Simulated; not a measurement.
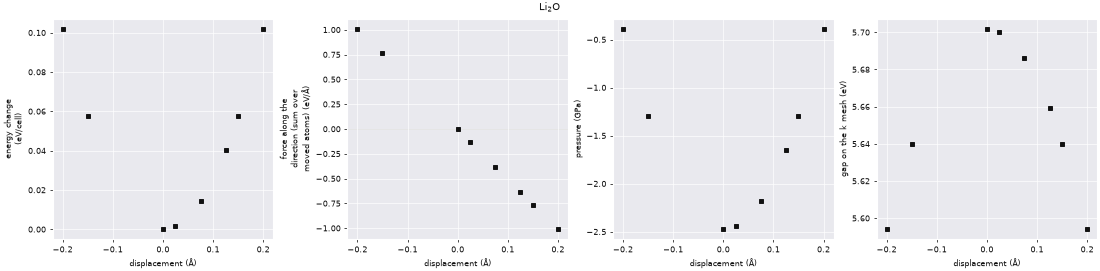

The picture above shows the energy change, force along the direction (sum over moved atoms), pressure and gap on the k mesh against displacement for Li₂O, space group Fm-3m (No. 225).

Structure:
```
CELL_PARAMETERS angstrom
0.00000 2.30950 2.30950
2.30950 0.00000 2.30950
2.30950 2.30950 0.00000
ATOMIC_POSITIONS crystal
Li 0.25000 0.25000 0.25000
Li 0.75000 0.75000 0.75000
O 0.00000 0.00000 0.00000
```

Method: all atoms of one element of a crystal moved along a line, all else fixed, by plane-wave density functional theory with PAW datasets, free energies less that of the undisturbed cell, pressure positive in compression; scalar-relativistic. Level: r2SCAN, no spin polarisation.

- wave cutoff: 500 eV
- k mesh: 8×8×8
- occupations: Gaussian
- smearing width: 0.05 eV
- k shift: (0, 0, 0) (mesh steps)
- start: as given
- moved element: Li
- direction: (1, 0, 0) (Cartesian unit vector)

The points at displacement −0.15, −0.05, 0.1 and 0.2 follow from computed ones by symmetry.

The points at displacement −0.100 Å, −0.050 Å, 0.050 Å, 0.100 Å and 0.175 Å are left out of the plot. What values does the calculation give there?

```json
{"displacement (Å)": "-0.100", "energy change (eV/cell)": "0.0257", "force along the direction (sum over moved atoms) (eV/Å)": "0.51", "pressure (GPa)": "-1.947", "gap on the k mesh (eV)": "5.674"}
{"displacement (Å)": "-0.050", "energy change (eV/cell)": "0.0064", "force along the direction (sum over moved atoms) (eV/Å)": "0.26", "pressure (GPa)": "-2.342", "gap on the k mesh (eV)": "5.695"}
{"displacement (Å)": "0.050", "energy change (eV/cell)": "0.0064", "force along the direction (sum over moved atoms) (eV/Å)": "-0.26", "pressure (GPa)": "-2.342", "gap on the k mesh (eV)": "5.695"}
{"displacement (Å)": "0.100", "energy change (eV/cell)": "0.0257", "force along the direction (sum over moved atoms) (eV/Å)": "-0.51", "pressure (GPa)": "-1.947", "gap on the k mesh (eV)": "5.674"}
{"displacement (Å)": "0.175", "energy change (eV/cell)": "0.0784", "force along the direction (sum over moved atoms) (eV/Å)": "-0.89", "pressure (GPa)": "-0.870", "gap on the k mesh (eV)": "5.619"}
```

Limits of the calculation: reference crystal is not relaxed.

Timing: 9 of the runs behind this (r2SCAN single point; inputs of 3 atoms) took 1.5 to 4.1 s of wall time each (median 3.2 s), on one thread of Arm Neoverse V1. Launch command: `dft run input.yaml --threads 1 --pin off --max-ram 2560MiB --backend cpu --events-out ev --progress --plain --runs-dir out`. The hosts were shared, and the program was a development build.
